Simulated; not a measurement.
ThNi2B2C: density-of-states calculation (part 2 of 2)

ThNi2B2C (6 atoms in the cell); DFT PBE+U by linear response, scalar-relativistic, plane waves, PAW, spin-polarised; cutoff 420 eV, 10×10×10 k-mesh, Gaussian smearing of 0.05 eV, collinear spins. The structure derives from a Materials Project entry. It belongs to a series of runs on one base structure; here: U by linear-response.

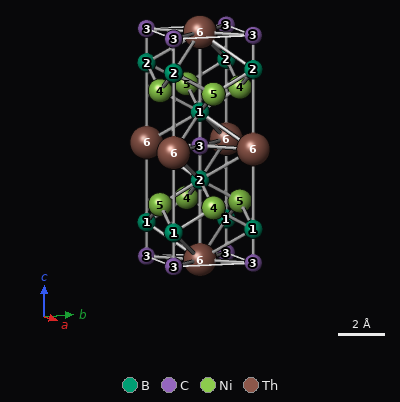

*The input geometry (ball-and-stick view of the cell 2 times as large as that of the calculation, set on its symmetry axes, seen slightly off an axis; atoms are numbered from 1 in the order of the input).*

**Log, continued**
```
SCF iter   1: F=—  HF=-25479.892690 eV  |F-HF|=—  |Δ(HF+E_count)|=         —  Δρ=6.86e-2 (↑6.86e-2 ↓6.86e-2)  dr2=1.15e1  dr2_m=5.53e-1  M=0.000 μB ∫|m|=0.808 μB  β_m=0.30  ethr=3.10e-3  ⟨swp⟩=5.2  Hψ=26440  notcnv=0  defer=8
preconditioner: auto → Kerker (q_TF=auto, 2.648 Å⁻¹)  [metal: Δε(μ)=0.004 eV  Ē_g=8.940 eV  σ=0.050 eV  W_gap=0.05  n_scr=24 (ndim 8)  ℏωp=28.2 eV  f_vac=0.000  D(μ)=5.85/eV (n_scr^D=78)]
spin=Collinear: Kerker preconditioning applied to the charge; magnetization (m = ρ↑ − ρ↓) channel mixes plain (no charge-response kernel on spin).
SCF iter   2: F=—  HF=-25479.015231 eV  |F-HF|=—  |Δ(HF+E_count)|=   8.77e-1  Δρ=6.08e-2 (↑6.08e-2 ↓6.08e-2)  dr2=5.96e0  dr2_m=8.23e-1  M=-0.000 μB ∫|m|=0.432 μB  β_m=0.30  ethr=3.10e-3  ⟨swp⟩=3.4  Hψ=15690  notcnv=0  defer=414
SCF iter   3: F=—  HF=-25478.497858 eV  |F-HF|=—  |Δ(HF+E_count)|=   5.17e-1  Δρ=3.07e-2 (↑3.07e-2 ↓3.07e-2)  dr2=1.53e0  dr2_m=3.87e-1  M=0.000 μB ∫|m|=0.450 μB  β_m=0.30  ethr=3.10e-3  ⟨swp⟩=2.4  Hψ=12292  notcnv=0  defer=448
SCF iter   4: F=—  HF=-25478.172461 eV  |F-HF|=—  |Δ(HF+E_count)|=   3.25e-1  Δρ=2.23e-2 (↑2.23e-2 ↓2.23e-2)  dr2=1.26e-1  dr2_m=2.90e-1  M=-0.000 μB ∫|m|=0.357 μB  β_m=0.30  ethr=2.64e-3  ⟨swp⟩=3.3  Hψ=12202  notcnv=0  defer=448
SCF iter   5: F=—  HF=-25478.171613 eV  |F-HF|=—  |Δ(HF+E_count)|=   8.48e-4  Δρ=1.93e-2 (↑1.93e-2 ↓1.93e-2)  dr2=1.55e-1  dr2_m=2.00e-1  M=0.000 μB ∫|m|=0.293 μB  β_m=0.30  ethr=2.18e-4  ⟨swp⟩=2.4  Hψ=13583  notcnv=0  defer=460
SCF iter   6: F=—  HF=-25478.169197 eV  |F-HF|=—  |Δ(HF+E_count)|=   2.42e-3  Δρ=1.41e-2 (↑1.41e-2 ↓1.41e-2)  dr2=6.22e-3  dr2_m=1.25e-1  M=-0.000 μB ∫|m|=0.257 μB  β_m=0.30  ethr=2.18e-4  ⟨swp⟩=2.6  Hψ=10073  notcnv=0  defer=460
SCF iter   7: F=—  HF=-25478.178534 eV  |F-HF|=—  |Δ(HF+E_count)|=   9.34e-3  Δρ=1.16e-2 (↑1.16e-2 ↓1.16e-2)  dr2=2.42e-3  dr2_m=8.44e-2  M=0.000 μB ∫|m|=0.217 μB  β_m=0.30  ethr=1.07e-5  ⟨swp⟩=2.0  Hψ=11128  notcnv=0  defer=460
SCF iter   8: F=—  HF=-25478.183939 eV  |F-HF|=—  |Δ(HF+E_count)|=   5.41e-3  Δρ=9.54e-3 (↑9.51e-3 ↓9.54e-3)  dr2=1.16e-3  dr2_m=5.74e-2  M=-0.000 μB ∫|m|=0.183 μB  β_m=0.30  ethr=4.18e-6  ⟨swp⟩=2.1  Hψ=9173  notcnv=0  defer=460
SCF iter   9: F=—  HF=-25478.187261 eV  |F-HF|=—  |Δ(HF+E_count)|=   3.32e-3  Δρ=7.98e-3 (↑7.98e-3 ↓7.80e-3)  dr2=2.18e-4  dr2_m=3.95e-2  M=0.000 μB ∫|m|=0.153 μB  β_m=0.30  ethr=2.00e-6  ⟨swp⟩=2.0  Hψ=9638  notcnv=0  defer=460
Mixer restart at iter 9: flushing history
spin-set hold released at iteration 9 (site moments contracting): the magnetisation degrees of freedom join the quasi-Newton model from the next iteration; the mixer history was flushed
SCF iter  10: F=—  HF=-25478.189652 eV  |F-HF|=—  |Δ(HF+E_count)|=   2.39e-3  Δρ=6.63e-3 (↑6.40e-3 ↓6.63e-3)  dr2=3.11e-5  dr2_m=2.70e-2  M=-0.000 μB ∫|m|=0.129 μB  β_m=0.48  ethr=3.76e-7  ⟨swp⟩=2.0  Hψ=11050  notcnv=0  defer=460
SCF iter  11: F=—  HF=-25478.196864 eV  |F-HF|=—  |Δ(HF+E_count)|=   7.21e-3  Δρ=5.64e-3 (↑5.64e-3 ↓2.84e-3)  dr2=3.29e-2  dr2_m=2.62e-3  M=0.000 μB ∫|m|=0.045 μB  β_m=0.40  ethr=5.36e-8  ⟨swp⟩=3.6  Hψ=18652  notcnv=0  defer=460
SCF iter  12: F=—  HF=-25478.194729 eV  |F-HF|=—  |Δ(HF+E_count)|=   2.14e-3  Δρ=4.82e-4 (↑3.37e-4 ↓4.82e-4)  dr2=2.89e-4  dr2_m=2.15e-5  M=-0.000 μB ∫|m|=0.011 μB  β_m=0.38  ethr=5.36e-8  ⟨swp⟩=3.4  Hψ=17293  notcnv=0  defer=460
SCF iter  13: F=—  HF=-25478.194773 eV  |F-HF|=—  |Δ(HF+E_count)|=   4.47e-5  Δρ=4.99e-4 (↑4.99e-4 ↓4.56e-4)  dr2=4.39e-4  dr2_m=1.03e-5  M=-0.000 μB ∫|m|=0.008 μB  β_m=0.29  ethr=5.36e-8  ⟨swp⟩=2.1  Hψ=13020  notcnv=0  defer=460
SCF iter  14: F=—  HF=-25478.194750 eV  |F-HF|=—  |Δ(HF+E_count)|=   2.31e-5  Δρ=1.62e-4 (↑1.62e-4 ↓1.58e-4)  dr2=2.42e-5  dr2_m=8.60e-6  M=-0.000 μB ∫|m|=0.007 μB  β_m=0.65  ethr=5.36e-8  ⟨swp⟩=2.0  Hψ=10383  notcnv=0  defer=460
SCF iter  15: F=—  HF=-25478.194782 eV  |F-HF|=—  |Δ(HF+E_count)|=   3.18e-5  Δρ=2.62e-5 (↑2.62e-5 ↓2.61e-5)  dr2=2.26e-7  dr2_m=3.80e-7  M=-0.000 μB ∫|m|=0.002 μB  β_m=0.82  ethr=4.17e-8  ⟨swp⟩=2.0  Hψ=10738  notcnv=0  defer=460
SCF iter  16: F=—  HF=-25478.194783 eV  |F-HF|=—  |Δ(HF+E_count)|=   1.09e-6  Δρ=1.90e-5 (↑1.90e-5 ↓1.71e-5)  dr2=5.30e-7  dr2_m=5.18e-8  M=-0.000 μB ∫|m|=0.001 μB  β_m=0.82  ethr=1.72e-10  ⟨swp⟩=16.9  Hψ=60797  notcnv=0
iter 17 did not close the SCF: its close was put off for a magnetic moment that had not settled (scf_convergence_deferred on its scf_iter line)
SCF iter  17: F=-25478.194783 eV  HF=-25478.194783 eV  |F-HF|=7.14e-8  |Δ(HF+E_count)|=   8.29e-8  Δρ=5.62e-6 (↑5.62e-6 ↓5.27e-6)  dr2=6.50e-8  dr2_m=8.90e-10  M=-0.000 μB ∫|m|=0.000 μB  β_m=0.75  ethr=1.72e-10  ⟨swp⟩=6.9  Hψ=50004  notcnv=0
iter 18 did not close the SCF: its close was put off for a magnetic moment that had not settled (scf_convergence_deferred on its scf_iter line)
SCF iter  18: F=-25478.194783 eV  HF=-25478.194783 eV  |F-HF|=7.88e-9  |Δ(HF+E_count)|=   2.87e-9  Δρ=2.34e-6 (↑2.09e-6 ↓2.34e-6)  dr2=9.90e-9  dr2_m=9.60e-11  M=-0.000 μB ∫|m|=0.000 μB  β_m=0.87  ethr=1.12e-10  ⟨swp⟩=6.1  Hψ=43909  notcnv=0
SCF iter  19: F=-25478.194783 eV  HF=-25478.194783 eV  |F-HF|=3.97e-10  |Δ(HF+E_count)|=  2.84e-10  Δρ=5.61e-7 (↑4.51e-7 ↓5.61e-7)  dr2=5.00e-10  dr2_m=1.33e-11  M=-0.000 μB ∫|m|=0.000 μB  ethr=1.71e-11  ⟨swp⟩=5.9  Hψ=37823  notcnv=0
SCF 2 converged in 19 iterations: F = -25478.194783 eV  dr2 = 5.00e-10
  greatest PAW one-centre occupation: 1.000 electrons in one spin orbital (limit 2), on the Ni atom at site 3 (counted from 0), in its partial waves of l = 1
the starting moments were not kept: the SCF closed with an absolute magnetisation of 4.5e-6 μB, where they sum to 1.6 μB in size (2 sites). That is at most 0.1 of that sum. Measured as dr2_m measures the in/out step, that magnetisation stands 1.2e-11 eV from none, at or under the dr2_threshold of 1.0e-7 eV: it is no larger than a step whose dr2_m would equal this threshold.
SCF converged after 19 iterations
Magnetization: -0.0000 μB (29.0000 up, 29.0000 down)
Absolute magnetization: 0.0000 μB (∫|ρ↑−ρ↓|, with the PAW one-centre terms)
Spin contamination: 0.0000 ħ² per cell (⟨S²⟩ above its minimum at these occupations)
Per-site moments (μB) at R_I (Å): [(1.2906459423899679e-8, 0.621604771657678), (1.2906459277880653e-8, 0.6216047716576782), (7.553474733153026e-8, 0.621604771657678), (-1.6915465458005662e-6, 0.8722073287168818), (4.558737572357685e-7, 0.8722073287168818), (1.6914611667578087e-8, 1.0807837258488016)]
Free energy (F): -25478.194783 eV
Harris-Foulkes:  -25478.194783 eV  (|F-HF|=3.97e-10)
Internal energy: -25478.191540 eV  (E = F + TS)
E sigma→0 (E₀):  -25478.193162 eV
Entropy (-TS):   -0.003243 eV (-0.540 meV/atom)
Fermi energy:    16.321940 eV
--- Per-component energies (eV) ---
  E_band       = -551.717102
  E_kinetic    = 981.736776
  E_local      = -9704.299774  (includes V_loc(G=0)·N_el)
  E_nonlocal   = 1474.710401
  E_hartree    = 4169.464352
  E_xc         = -674.593594
  E_vxc        = -537.087163  (∫ρ·V_xc dr)
  E_hubbard    = 0.585942  (on-site DFT+U / exact-exchange correction)
  E_vhub       = 0.560470  (the Hubbard potential's part of the band-sum identity)
  E_paw        = -15562.132681  (= ΣΔE_a)
  E_vpaw       = -1106.270375  (= ΣTr[D̂ρ^β])
  E_aug_tail   = 0.001009  (compensation charges beyond the density's cutoff)
  E_ewald      = -6163.663972
  E_smearing   = -0.003243  (= −TS)
  E_closure    = -0.000000  (closes the sum)
  Σ components = -25478.194783   (vs F -25478.194783, Δ=0.00e0)
--- Forces (eV/Å), atoms counted from 1 ---
  atom   1  B     -0.00000000     0.00000000     0.05979605
  atom   2  B      0.00000000     0.00000000    -0.05979605
  atom   3  C     -0.00000000     0.00000000     0.00000000
  atom   4  Ni     0.00000000     0.00000000     0.00000000
  atom   5  Ni    -0.00000000    -0.00000000     0.00000000
  atom   6  Th    -0.00000000     0.00000000     0.00000000
  max |Σ_I F_I| component: 1.39e-17 eV/Å
--- Stress (GPa, compression-positive) ---
        1.507423       0.000000      -0.000000
        0.000000       1.507423       0.000000
       -0.000000       0.000000       1.536902
  P = ⅓ Tr σ = 1.5172 GPa (15.172 kbar)
--- Band table (eV; the first three rows and the last of 204) ---
  k-point 0 ↑: bands = ["-87.1601", "-87.1479", "-47.6142", "-47.6142", "-47.5533", "-47.5533", "-47.4968", "-47.4842", "-23.1982", "-1.3631", "-0.9122", "-0.9122", "2.7040", "7.6271", "7.9086", "11.5586", "12.2957", "12.2957", "13.0504", "13.7334", "13.7334", "13.9111", "14.3591", "14.6437", "14.6437", "14.6910", "15.0297", "15.0297", "15.0682", "15.6562", "17.8122", "18.9247", "19.9024", "19.9045", "19.9692", "20.0586"]
  k-point 1 ↑: bands = ["-87.1594", "-87.1486", "-47.6149", "-47.6079", "-47.5599", "-47.5528", "-47.4962", "-47.4847", "-23.1871", "-1.3283", "-1.1821", "-1.0146", "3.1747", "7.7987", "7.8135", "11.6288", "11.7141", "12.3333", "13.1511", "13.1971", "13.8004", "13.8373", "14.3312", "14.3559", "14.3925", "14.8466", "14.9903", "15.0619", "15.5486", "15.8493", "17.6915", "19.2063", "19.8330", "19.9227", "19.9240", "19.9346"]
  k-point 2 ↑: bands = ["-87.1578", "-87.1502", "-47.6166", "-47.5913", "-47.5769", "-47.5514", "-47.4947", "-47.4863", "-23.1584", "-1.6234", "-1.2707", "-1.2399", "3.9411", "7.6042", "8.2704", "10.8751", "11.8438", "12.1880", "12.4896", "13.2968", "13.5560", "13.7341", "14.3044", "14.3662", "14.3663", "14.6867", "14.8300", "15.1565", "16.0012", "16.8903", "16.9693", "19.5171", "19.6947", "19.7004", "19.8278", "19.9216"]
  k-point 101 ↓: bands = ["-87.1601", "-87.1488", "-47.6140", "-47.6140", "-47.5534", "-47.5534", "-47.4969", "-47.4837", "-23.1970", "-1.5105", "-0.9108", "-0.9108", "2.9098", "6.7848", "10.2888", "10.7752", "12.3969", "12.3969", "12.7469", "12.7469", "13.0589", "13.3557", "14.3248", "14.7207", "15.0341", "15.0341", "15.0656", "15.6562", "16.2563", "17.0959", "17.0959", "18.6448", "18.8463", "18.8463", "19.8143", "19.9566"]
Occupation matrices written to [file]
--- Löwdin populations: 6 sites ---
  site symbol       q [e]    m [muB]
     0      B      3.5821     0.0000
     1      B      3.5821     0.0000
     2      C      4.3528     0.0000
     3     Ni     17.3273    -0.0000
     4     Ni     17.3273     0.0000
     5     Th     11.5489    -0.0000
  spilling = 0.004819 (of n_electrons = 58.000000)
--- Occupation matrices: 1 shell (run DFT+U table (all-electron-ortho-atomic); ε = 1.07e-4) ---
  Th5 f_5F: site group D4h (4/mmm)
  Th5 f_5F up     Tr n = 0.2507  λ = 0.023 0.025 0.025 0.031 0.031 0.058 0.058  [z3 1.00 A2u(1.00) | 2× x(x2-3y2) 0.27 Eu(1.00) | 2× z(x2-y2) 0.50 B1u(0.50) | 2× xz2 0.27 Eu(1.00)]
  Th5 f_5F dn     Tr n = 0.2507  λ = 0.023 0.025 0.025 0.031 0.031 0.058 0.058  [z3 1.00 A2u(1.00) | 2× x(x2-3y2) 0.27 Eu(1.00) | 2× z(x2-y2) 0.50 B1u(0.50) | 2× xz2 0.27 Eu(1.00)]
  Tr n, λ and their labels are of the run-group-symmetrised matrices; stabiliser: 32 of 32 elements of G0×{1,Θ} (closed), max defect 5.3e-8 at τ = 2.3e-5
```

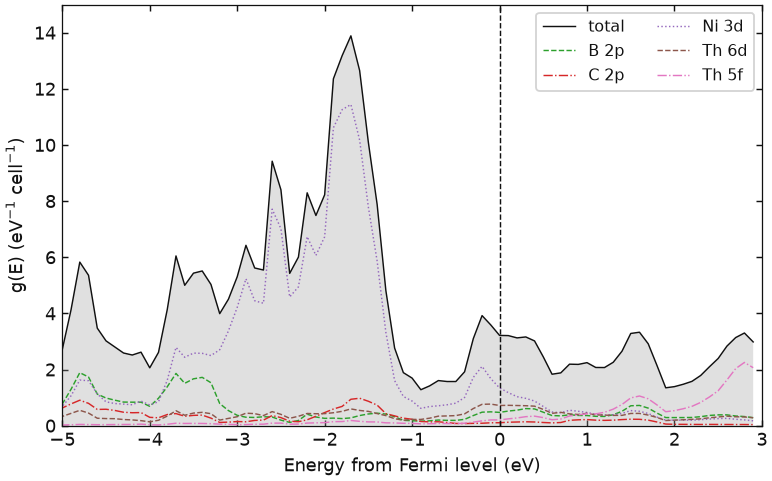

*Density of states (projected on Löwdin-orthogonalised atomic shells), with energies from the Fermi level.*

There are states at the Fermi level: a metal at this level of theory.

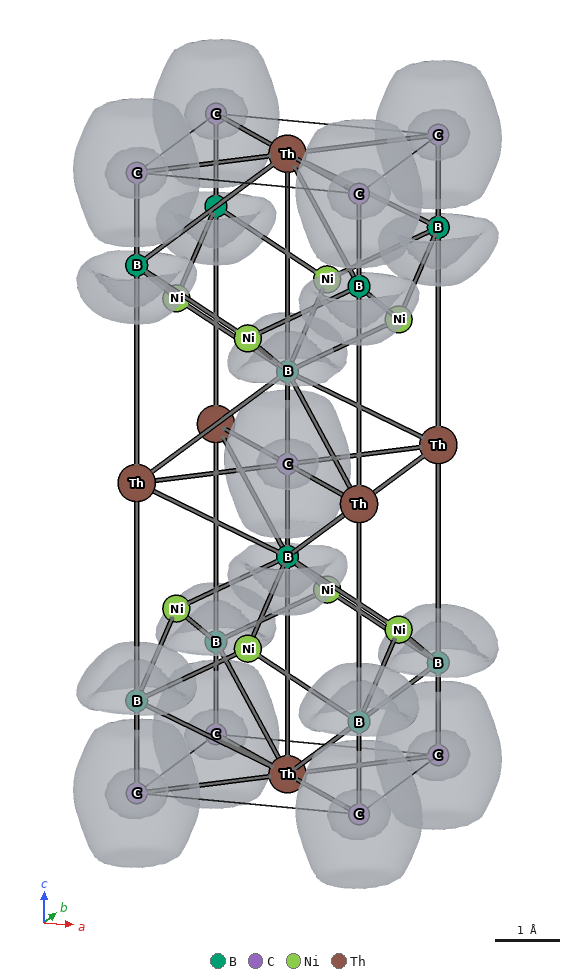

*Isosurface of the electron localisation function at 0.6 (grey), seen slightly off an axis. Core shells and regions of very low density are left out. Sticks mark near contacts. The outline is the cell set on symmetry axes.*

Along the contacts the grid gives the following. Ni–B (2.11 Å): the ELF is about 0.35 at the midpoint. The plotted fields are those of the smooth pseudo-waves, so they aren't physical inside the PAW spheres.

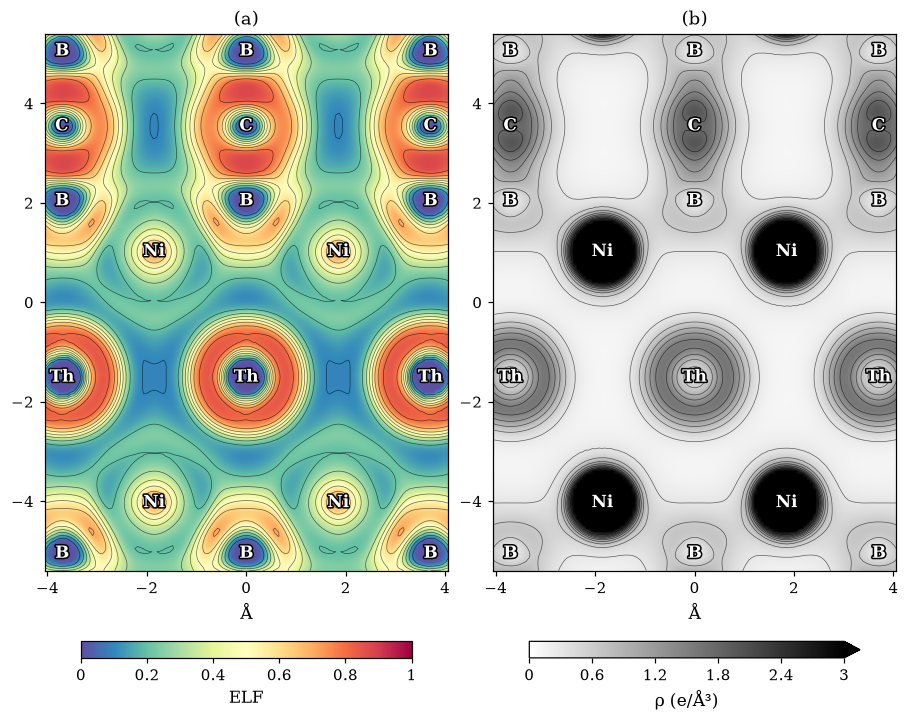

*(a) electron localisation function; (b) valence pseudo-density on the (100) plane of the conventional cell.*

The plane passes through B, C, Ni and Th nuclei. Ni–B (2.11 Å): the density is about 0.53 e/Å³ at the midpoint; the ELF is about 0.35 at the midpoint. Away from the nuclei the density in this plane falls to 0.12 e/Å³ at its lowest. The strong features right at Ni and Th lie inside the PAW spheres (semicore, d or f shells) and say nothing about bonding.

The run was set up as follows.

**Input**
```yaml
crystal:
  lattice:
    - [-1.8526775795, 1.8526775795, 5.0519294368]
    - [1.8526775795, -1.8526775795, 5.0519294368]
    - [1.8526775795, 1.8526775795, -5.0519294368]
  atoms:
    - { symbol: B, position: [0.1491430826, 0.1491430826, 0.0] }
    - { symbol: B, position: [0.8508569174, 0.8508569174, 0.0] }
    - { symbol: C, position: [0.0, 0.0, 0.0] }
    - { symbol: Ni, position: [0.75, 0.25, 0.5], spin: 0.8 }
    - { symbol: Ni, position: [0.25, 0.75, 0.5], spin: -0.8 }
    - { symbol: Th, position: [0.5, 0.5, 0.0] }
basis:
  ecutwfc: 420
  ecutrho_ratio: 4
kpoints:
  mp_grid: { grid: [10, 10, 10] }
hamiltonian:
  xc: pbe
  hubbard:
    sites: [{ species: Th, l: f, u_eff: linear-response }]
    lr: { qmesh: [1, 1, 1] }
scf:
  occupations: { method: gaussian, width: 0.05 }
output:
  forces: true
  stress: true
  eigenvalues: true
  populations: true
  hubbard: { sites: [{ species: Th, l: f }] }
  dos: { projected: true, de: 0.02 }
  write_density: true
  write_potential: true
  elf: true
  volumetric_format: npy
magnetization:
  spin_polarized: true
```

Command:
```bash
dft run input.yaml --threads 8 --pin off --max-ram 12288MiB --backend cpu --events-out ev --progress --plain --runs-dir out
```

**Results in brief**

```json
{"quantity": "outcome", "value": "converged"}
{"quantity": "space group (tolerance 0.01 Å)", "value": "I4/mmm (139)"}
{"quantity": "electrons treated", "value": "58"}
{"quantity": "free energy", "value": "−25478.1948 eV"}
{"quantity": "Fermi energy", "value": "16.322 eV"}
{"quantity": "gap on the k-point mesh", "value": "none (metallic)"}
{"quantity": "net moment of the cell", "value": "0.00 μB"}
{"quantity": "integrated absolute moment", "value": "0.00 μB"}
{"quantity": "pressure", "value": "1.52 GPa"}
{"quantity": "largest force (length of the vector)", "value": "0.060 eV/Å"}
{"quantity": "hardware", "value": "8 threads of Arm Neoverse V2, 24 GiB of memory available, shared host"}
{"quantity": "wall time", "value": "71 s (CPU time 9 min)"}
{"quantity": "peak memory", "value": "1.6 GiB"}
```

**Remarks**

The program warns: starting moments were lost or changed; the SCF threshold is looser than advised for the printed stress. Spin–orbit coupling is left out, which matters for Th.
